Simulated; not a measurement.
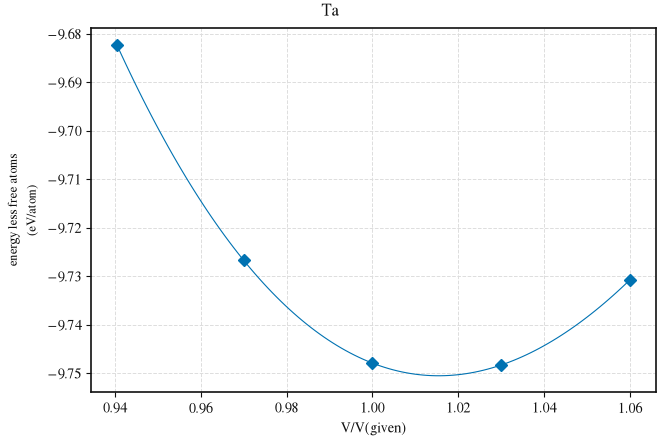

The picture above shows the energy less free atoms against V/V(given) for Ta, space group Im-3m (No. 229).

Starting cell:
```cif
data_structure
_symmetry_space_group_name_H-M 'P 1'
_symmetry_Int_Tables_number 1
_cell_length_a 2.8601
_cell_length_b 2.8601
_cell_length_c 2.8601
_cell_angle_alpha 109.471
_cell_angle_beta 109.471
_cell_angle_gamma 109.471
_cell_volume 18.01
loop_
_atom_site_label
_atom_site_type_symbol
_atom_site_fract_x
_atom_site_fract_y
_atom_site_fract_z
_atom_site_occupancy
Ta1 Ta 0.00000 0.00000 0.00000 1
```

Calculation: periodic Kohn-Sham DFT of a crystal at fixed atoms, scaled to the stated factor times the given cell; pressure positive in compression, energy less spherical unpolarised free atoms. Level: PBE.

- method: all-electron LAPW
- relativity: scalar
- k mesh: 17×17×17
- occupations: Fermi–Dirac
- smearing width: 0.08 eV
- basis error target: 0.5 (meV/atom)
- nucleus: Gaussian

V(given) is 18.01 Å³/atom.

From this curve and the settings, what does the calculation give for the pressure at the same points?

The pressure falls from 17.2 GPa at V/V(given) 0.941 to −7.7 GPa at 1.060, and changes sign near 1.016.

```tsv
V/V(given)	pressure (GPa)
0.941	17.2
0.970	9.7
1.000	3.1
1.030	-2.7
1.060	-7.7
```

Note: no spin-orbit coupling on heavy atoms.

Time and hardware: 5 timed runs behind this took 16 to 27 s of wall time each (median 19 s), on one thread of Intel Xeon Platinum 8375C (Ice Lake), where recorded. Some hosts were shared, so the times are rough. The program was a development build.
